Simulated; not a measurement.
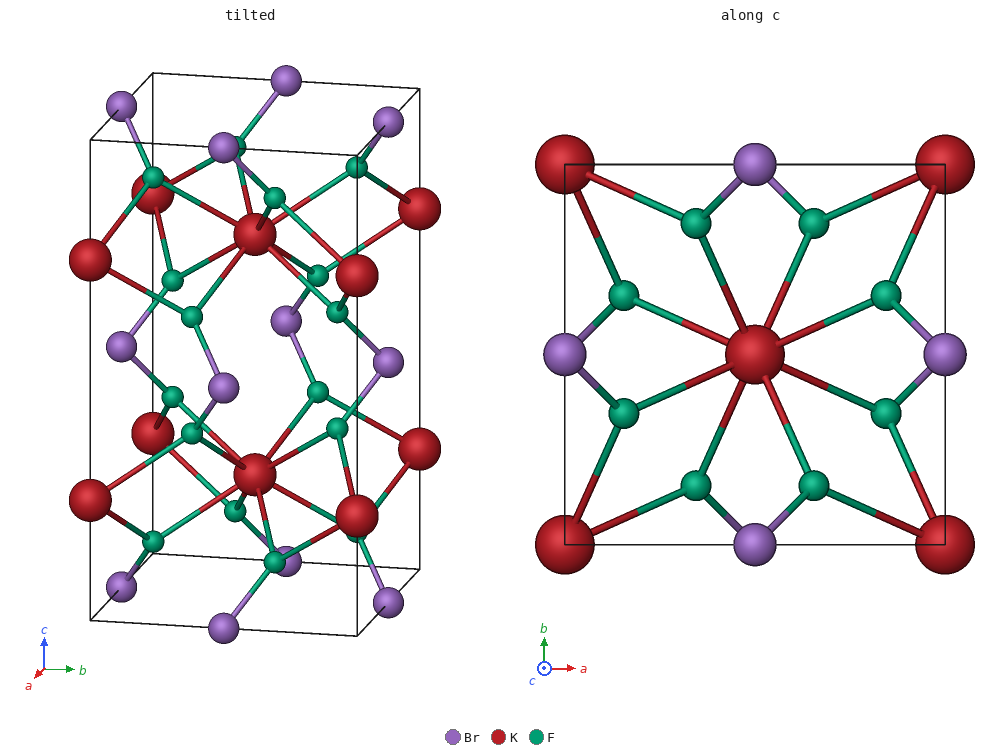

Ball-and-stick model, viewed slightly off an axis and along the c axis. Lines trace the edges of the conventional unit cell. Cell: a = 6.16 Å, b = 6.16 Å, c = 11.17 Å, α = 90.00°, β = 90.00°, γ = 90.00°.

Note that this is a structure as deposited in the Crystallography Open Database, scaled to 103.1 % of the listed volume, and that it hasn't been relaxed. The program was used for an electronic-structure calculation on it.

> Summary of the structure:

Chemical formula KBrF4. It is body-centred tetragonal, space group I4/mcm (No. 140). Content of the cell: 4 K, 4 Br, 16 F (Z = 4). The Br atoms are each bonded to four F in a square planar arrangement at about 1.9 Å. The neighbours of K are eight F at about 2.7 Å. F is coordinated by two K and one Br (about 2.7 Å to K, 1.9 Å to Br). With all bonds counted the structure is a three-dimensional framework. Leaving out the bonds to K, what remains is separate BrF4 groups.

Setup: unnamed code, DFT, PAW plane waves, r2SCAN; a 500 eV plane-wave basis, k-points about 0.23 Å⁻¹ apart, Fermi-Dirac smearing of 0.1 eV, no spin polarisation.

> Is the electronic structure metallic or gapped?

An insulator at this level, with a gap of 3.85 eV on the k-mesh.

> Give the Bader charge of each element.

K +0.92 e; Br +1.54 e; F -0.61 e.

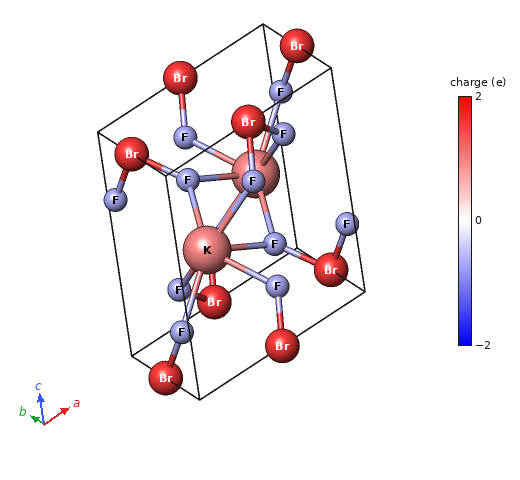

The atoms coloured by those charges. The run's cell of 12 atoms is drawn, so axes and origin can differ from the first picture.

> Is this an equilibrium geometry for the method given?

No. The largest force is 0.09 eV/Å, on F. The pressure is 0.1 GPa, close to zero.

Time and hardware: the run behind this (12 atoms in its input) took 2.3 min (wall time) on one thread (processor not recorded). The program was a development build.
